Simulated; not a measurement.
## Nudged elastic band, with input and output: B16P16F (charge −1) (part 2 of 3)

Continued. System: B16P16F (defect cell, 33 atoms in the cell, total charge −1). Method: DFT PBE, scalar-relativistic, plane waves, PAW, no spin polarisation; cutoff 420 eV, 2×2×2 k-mesh, Gaussian smearing of 0.02 eV. The structure derives from a Materials Project entry. It belongs to a series of runs on one base structure; here: climbing-image band for the jump of F by 3.22 A.

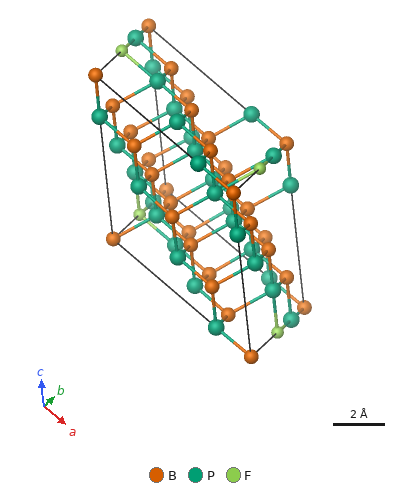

Fig. 1: The starting structure (ball-and-stick view of the cell of the calculation, seen slightly off an axis).

Log, continued:
```
NEB image 3
SCF 26 converged in 7 iterations: F = -15391.554878 eV  dr2 = 9.59e-9
NEB iter   8: max|band force component| = 2.186e0 eV/Å  barrier→ = 1.1802 eV  barrier← = 1.1802 eV  Δτ_max = 0.0319 Å  (22 SCF iters)
NEB image 1
SCF 27 converged in 6 iterations: F = -15391.552081 eV  dr2 = 1.33e-8
NEB image 2
SCF 28 converged in 7 iterations: F = -15392.016476 eV  dr2 = 1.10e-8
NEB image 3
SCF 29 converged in 6 iterations: F = -15391.551985 eV  dr2 = 1.34e-8
NEB iter   9: max|band force component| = 1.310e0 eV/Å  barrier→ = 1.1831 eV  barrier← = 1.1831 eV  Δτ_max = 0.0768 Å  (19 SCF iters)
NEB image 1
SCF 30 converged in 6 iterations: F = -15391.557016 eV  dr2 = 3.46e-8
NEB image 2
SCF 31 converged in 7 iterations: F = -15392.109964 eV  dr2 = 1.50e-8
NEB image 3
SCF 32 converged in 6 iterations: F = -15391.556916 eV  dr2 = 3.51e-8
NEB iter  10: max|band force component| = 4.395e-1 eV/Å  barrier→ = 1.1781 eV  barrier← = 1.1781 eV  CI = image 3  Δτ_max = 0.0990 Å  (19 SCF iters)
NEB image 1
SCF 33 converged in 6 iterations: F = -15391.567598 eV  dr2 = 2.89e-8
NEB image 2
SCF 34 converged in 7 iterations: F = -15392.118431 eV  dr2 = 4.64e-8
NEB image 3
SCF 35 converged in 7 iterations: F = -15391.500763 eV  dr2 = 8.00e-8
NEB iter  11: max|band force component| = 2.092e-1 eV/Å  barrier→ = 1.2343 eV  barrier← = 1.2343 eV  CI = image 3  Δτ_max = 0.0675 Å  (20 SCF iters)
NEB image 1
SCF 36 converged in 7 iterations: F = -15391.582564 eV  dr2 = 4.19e-9
NEB image 2
SCF 37 converged in 7 iterations: F = -15392.098952 eV  dr2 = 1.32e-8
NEB image 3
SCF 38 converged in 7 iterations: F = -15391.491871 eV  dr2 = 6.15e-8
NEB iter  12: max|band force component| = 5.934e-2 eV/Å  barrier→ = 1.2432 eV  barrier← = 1.2432 eV  CI = image 3  Δτ_max = 0.0036 Å  (21 SCF iters)
NEB image 1
preconditioner: auto → Resta (q_TF=auto, 2.303 Å⁻¹)  ε∞=5.2  [insulator: Δε(μ)=1.482 eV  Ē_g=10.776 eV  σ=0.020 eV  W_gap=1.00  n_scr=78 (ndim 8)  ℏωp=22.2 eV  f_vac=0.000  D(μ)=0.00/eV (n_scr^D=0)  ε∞_Penn≈5.2]
SCF 39 converged in 5 iterations: F = -15391.583102 eV  dr2 = 5.15e-9
NEB image 2
preconditioner: auto → Resta (q_TF=auto, 2.303 Å⁻¹)  ε∞=5.3  [insulator: Δε(μ)=1.850 eV  Ē_g=10.718 eV  σ=0.020 eV  W_gap=1.00  n_scr=78 (ndim 8)  ℏωp=22.2 eV  f_vac=0.000  D(μ)=0.00/eV (n_scr^D=0)  ε∞_Penn≈5.3]
SCF 40 converged in 5 iterations: F = -15392.100239 eV  dr2 = 5.94e-8
NEB image 3
iter 1 solved again at ethr=1.17e-7 eV; its pass at ethr=3.10e-3 eV (dr2=1.60e-4 eV) is discarded
SCF iter   1: F=—  HF=-15391.492219 eV  |F-HF|=—  |Δ(HF+E_count)|=         —  Δρ=1.97e-4  dr2=1.62e-4  ethr=1.17e-7  ⟨swp⟩=3.2  Hψ=1523  notcnv=0
preconditioner: auto → Resta (q_TF=auto, 2.303 Å⁻¹)  ε∞=5.2  [insulator: Δε(μ)=1.438 eV  Ē_g=10.763 eV  σ=0.020 eV  W_gap=1.00  n_scr=78 (ndim 8)  ℏωp=22.2 eV  f_vac=0.000  D(μ)=0.00/eV (n_scr^D=0)  ε∞_Penn≈5.2]
SCF iter   2: F=—  HF=-15391.492179 eV  |F-HF|=—  |Δ(HF+E_count)|=   4.05e-5  Δρ=9.39e-5  dr2=2.85e-5  ethr=1.17e-7  ⟨swp⟩=2.5  Hψ=519  notcnv=0
SCF iter   3: F=—  HF=-15391.492101 eV  |F-HF|=—  |Δ(HF+E_count)|=   7.76e-5  Δρ=2.36e-5  dr2=1.37e-6  ethr=2.10e-8  ⟨swp⟩=2.0  Hψ=676  notcnv=0
SCF iter   4: F=—  HF=-15391.492101 eV  |F-HF|=—  |Δ(HF+E_count)|=   1.24e-7  Δρ=1.38e-5  dr2=4.90e-7  ethr=1.01e-9  ⟨swp⟩=2.5  Hψ=732  notcnv=0
SCF iter   5: F=-15391.492101 eV  HF=-15391.492101 eV  |F-HF|=3.37e-9  |Δ(HF+E_count)|=   9.02e-8  Δρ=2.56e-6  dr2=1.81e-8  ethr=7.35e-11  ⟨swp⟩=3.8  Hψ=1582  notcnv=0
SCF 41 converged in 5 iterations: F = -15391.492101 eV  dr2 = 1.81e-8
NEB image 1
NSCF: frozen V_eff on 4 k-points
NEB image 2
NSCF: frozen V_eff on 4 k-points
NEB image 3
NSCF: frozen V_eff on 4 k-points
the band table was solved once a step of the walk had ended and its energy, with any forces and stress, was formed, with the checks that follow a solve (1913 applications of the Hamiltonian). They found nothing against the state; the energy, forces and stress were not computed again (output.eigenvalues in the input reference)
NEB iter  13: max|band force component| = 1.327e-2 eV/Å  barrier→ = 1.2429 eV  barrier← = 1.2429 eV  CI = image 3  Δτ_max = 0.0000 Å  (15 SCF iters)
```

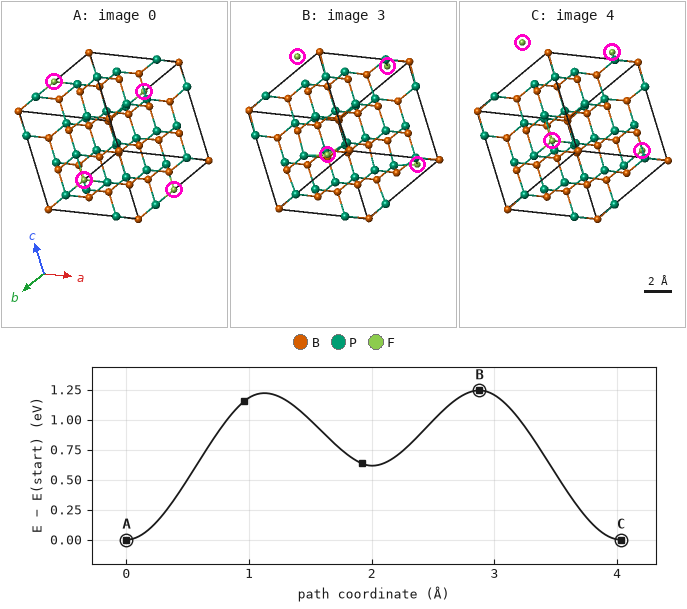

Fig. 2: Images of the last band (counted from 0; ball-and-stick, simulation cell, seen at an oblique angle), with the moving atom and its periodic copies ringed, above the energy along the path; the line is a cubic interpolation that uses the forces. The highest image is number 3, 1.243 eV above the start and 1.243 eV above the end (the climbing image); start and end have the same energy. The path is 4.03 Å long, and F33 moves most (3.22 Å). The band converged in 13 iterations.

```
SCF converged after 5 iterations
Free energy (F): -15391.492101 eV
Harris-Foulkes:  -15391.492101 eV  (|F-HF|=3.37e-9)
Internal energy: -15391.492101 eV  (E = F + TS)
E sigma→0 (E₀):  -15391.492101 eV
Fermi energy:    10.057453 eV
--- Per-component energies (eV) ---
  E_band       = 367.307141
  E_kinetic    = 2183.185334
  E_local      = -1890.972885  (includes V_loc(G=0)·N_el)
  E_nonlocal   = 799.184433
  E_hartree    = 617.489666
  E_xc         = -1610.761209
  E_vxc        = -1728.253153  (∫ρ·V_xc dr)
  E_paw        = -10569.388060  (= ΣΔE_a)
  E_vpaw       = -230.819174  (= ΣTr[D̂ρ^β])
  E_aug_tail   = 0.002080  (compensation charges beyond the density's cutoff)
  E_ewald      = -4920.231460
  E_smearing   = -0.000000  (= −TS)
  E_closure    = -0.000000  (closes the sum)
  E_deformation_potential = -16.373220  (in the stress; not in F)
  Σ components = -15391.492101   (vs F -15391.492101, Δ=0.00e0)
--- Forces (eV/Å), atoms counted from 1 ---
  atom   1  B     -0.00255777    -0.00357887    -0.00324734
  atom   2  B      0.00209470     0.00058911     0.00062093
  atom   3  B     -0.00101629     0.00126865     0.00282244
  atom   4  B     -0.00029356     0.00099162    -0.00066688
  atom   5  B     -0.00039518     0.00077171     0.00077291
  atom   6  B     -0.00101853     0.00282576     0.00126812
  atom   7  B      0.00002618    -0.00253265    -0.00092164
  atom   8  B      0.00153317    -0.00008992     0.00165610
  atom   9  B     -0.00255508    -0.00122129    -0.00121950
  atom  10  B      0.00002580    -0.00092154    -0.00253177
  atom  11  B     -0.00255680    -0.00324783    -0.00357340
  atom  12  B     -0.00172563     0.00129318     0.00129440
  atom  13  B      0.00153332     0.00165627    -0.00008967
  atom  14  B      0.00209301     0.00062105     0.00058922
  atom  15  B     -0.00878416    -0.00231882    -0.00232233
  atom  16  B     -0.00029393    -0.00066612     0.00099006
  atom  17  P      0.00151043    -0.00028051     0.00199060
  atom  18  P     -0.00081356     0.00214952     0.00098915
  atom  19  P      0.00351107     0.00120229     0.00115737
  atom  20  P     -0.00047379    -0.00067295    -0.00016706
  atom  21  P      0.00591666    -0.00005265    -0.00005657
  atom  22  P      0.00351375     0.00115373     0.00120458
  atom  23  P     -0.00170478    -0.00023165    -0.00078655
  atom  24  P      0.00114525     0.00061334    -0.00005985
  atom  25  P      0.00232499     0.00115594     0.00115744
  atom  26  P     -0.00170265    -0.00078762    -0.00023165
  atom  27  P      0.00151073     0.00199042    -0.00028174
  atom  28  P     -0.00244108     0.00028202     0.00028319
  atom  29  P      0.00114439    -0.00005987     0.00061226
  atom  30  P     -0.00081444     0.00099003     0.00214914
  atom  31  P      0.00095688    -0.00199573    -0.00199632
  atom  32  P     -0.00047387    -0.00016745    -0.00067269
  atom  33  F      0.00082305    -0.00068436    -0.00068867
  max |Σ_I F_I| component: 4.48e-5 eV/Å
--- Band table (eV) ---
  k-point 0: bands = ["-15.7171", "-5.0811", "-5.0810", "-5.0558", "-4.4705", "-2.7001", "-2.6983", "-2.4951", "-2.4951", "-2.4589", "-2.4586", "-2.4498", "-2.4337", "-2.4331", "-2.4154", "-2.3966", "-1.5087", "0.6922", "0.6930", "1.3212", "1.5587", "1.5954", "1.5956", "1.6100", "1.6102", "1.6123", "1.7328", "1.7332", "2.3977", "3.0573", "3.0578", "3.2566", "4.4178", "4.4633", "4.4636", "4.4751", "4.5012", "4.5013", "4.5527", "4.5657", "4.5658", "4.5948", "4.6057", "4.6064", "5.3789", "5.3793", "5.3861", "5.5670", "6.0409", "6.0698", "6.0700", "6.0983", "6.1228", "6.1232", "6.2544", "6.2548", "6.4166", "6.8720", "7.5400", "7.5403", "8.1714", "8.1715", "8.2530", "8.2814", "8.2826", "8.3852", "9.2179", "9.2181", "11.6568", "11.6573", "11.7192", "11.8144", "11.8148", "11.8240", "11.9193", "11.9194", "12.1175", "12.1179", "12.5001", "12.7940", "13.2757", "13.2758", "13.3052", "13.7764", "14.0339", "14.0340", "14.0478", "14.0568", "14.0571", "14.3601", "14.4992", "14.5002", "15.5403", "15.5404", "15.6870", "15.6875", "15.6907", "15.8128", "15.8132", "15.9333", "16.0691"]
  k-point 1: bands = ["-15.7171", "-5.6532", "-4.3829", "-4.3446", "-4.3090", "-3.9574", "-3.2086", "-3.2027", "-3.0804", "-3.0126", "-2.6171", "-2.0360", "-1.9690", "-1.9648", "-1.7027", "-1.2578", "-1.1383", "0.4879", "0.5892", "1.0512", "1.2180", "1.2244", "1.2793", "1.3357", "1.5977", "1.7217", "2.0069", "2.4747", "2.6948", "2.8061", "3.2891", "3.3180", "3.5661", "3.7628", "3.8823", "4.3628", "4.4262", "4.4499", "4.5335", "4.7065", "4.8027", "4.9827", "5.0156", "5.4793", "5.4981", "5.5373", "5.5714", "5.6287", "5.7108", "5.7988", "5.9027", "6.0907", "6.1416", "6.2546", "6.5279", "6.7177", "7.0479", "7.3127", "7.3977", "7.4039", "7.4985", "7.5807", "7.6018", "8.0756", "8.0784", "8.2756", "8.8414", "9.3379", "10.7769", "12.0173", "12.1613", "12.1704", "12.3821", "12.5538", "12.7507", "12.7552", "12.8973", "12.9538", "13.0337", "13.2929", "13.3153", "13.3494", "13.4608", "13.5456", "13.7133", "13.7377", "13.9952", "14.3390", "14.3665", "14.6007", "14.7057", "14.7119", "14.8288", "14.8633", "14.9034", "14.9502", "15.0201", "15.2112", "15.3367", "15.3373", "15.5084"]
  k-point 2: bands = ["-15.7171", "-5.6532", "-4.3829", "-4.3446", "-4.3090", "-3.9574", "-3.2086", "-3.2027", "-3.0804", "-3.0126", "-2.6171", "-2.0360", "-1.9690", "-1.9648", "-1.7027", "-1.2578", "-1.1383", "0.4879", "0.5892", "1.0512", "1.2180", "1.2244", "1.2793", "1.3357", "1.5977", "1.7217", "2.0069", "2.4747", "2.6948", "2.8061", "3.2891", "3.3180", "3.5661", "3.7628", "3.8823", "4.3628", "4.4262", "4.4499", "4.5335", "4.7065", "4.8027", "4.9827", "5.0156", "5.4793", "5.4981", "5.5373", "5.5714", "5.6287", "5.7108", "5.7988", "5.9027", "6.0907", "6.1416", "6.2546", "6.5279", "6.7177", "7.0479", "7.3127", "7.3977", "7.4039", "7.4985", "7.5807", "7.6018", "8.0756", "8.0784", "8.2756", "8.8414", "9.3379", "10.7769", "12.0173", "12.1613", "12.1704", "12.3821", "12.5538", "12.7507", "12.7552", "12.8973", "12.9538", "13.0337", "13.2929", "13.3153", "13.3494", "13.4608", "13.5456", "13.7133", "13.7377", "13.9952", "14.3390", "14.3665", "14.6007", "14.7057", "14.7119", "14.8288", "14.8633", "14.9034", "14.9502", "15.0201", "15.2112", "15.3367", "15.3373", "15.5084"]
  k-point 3: bands = ["-15.7171", "-5.6532", "-4.3827", "-4.3448", "-4.3090", "-3.9575", "-3.2091", "-3.2022", "-3.0804", "-3.0127", "-2.6170", "-2.0364", "-1.9689", "-1.9646", "-1.7026", "-1.2582", "-1.1382", "0.4876", "0.5895", "1.0511", "1.2178", "1.2246", "1.2793", "1.3356", "1.5976", "1.7220", "2.0069", "2.4745", "2.6945", "2.8063", "3.2892", "3.3187", "3.5658", "3.7627", "3.8823", "4.3630", "4.4260", "4.4504", "4.5338", "4.7066", "4.8024", "4.9822", "5.0152", "5.4793", "5.4978", "5.5375", "5.5716", "5.6285", "5.7105", "5.7986", "5.9027", "6.0910", "6.1417", "6.2542", "6.5281", "6.7179", "7.0480", "7.3129", "7.3976", "7.4044", "7.4988", "7.5807", "7.6011", "8.0752", "8.0785", "8.2756", "8.8413", "9.3381", "10.7770", "12.0173", "12.1613", "12.1701", "12.3822", "12.5542", "12.7508", "12.7553", "12.8968", "12.9538", "13.0336", "13.2927", "13.3148", "13.3495", "13.4608", "13.5460", "13.7130", "13.7378", "13.9954", "14.3387", "14.3664", "14.6008", "14.7059", "14.7118", "14.8289", "14.8633", "14.9038", "14.9501", "15.0202", "15.2114", "15.3360", "15.3372", "15.5084"]
this run last wrote the band of iteration 13 to [file]
```

Run time: a run of the PBE path search behind this (33 atoms in its input) needed 3.9 min on 4 threads of Arm Neoverse V2, with a peak memory of 1.5 GiB. Launch command: `dft run input.yaml --threads 4 --pin off --max-ram 8192MiB --backend cpu --events-out ev --progress --plain --runs-dir out`. The host was shared with other jobs. The program was a development build.
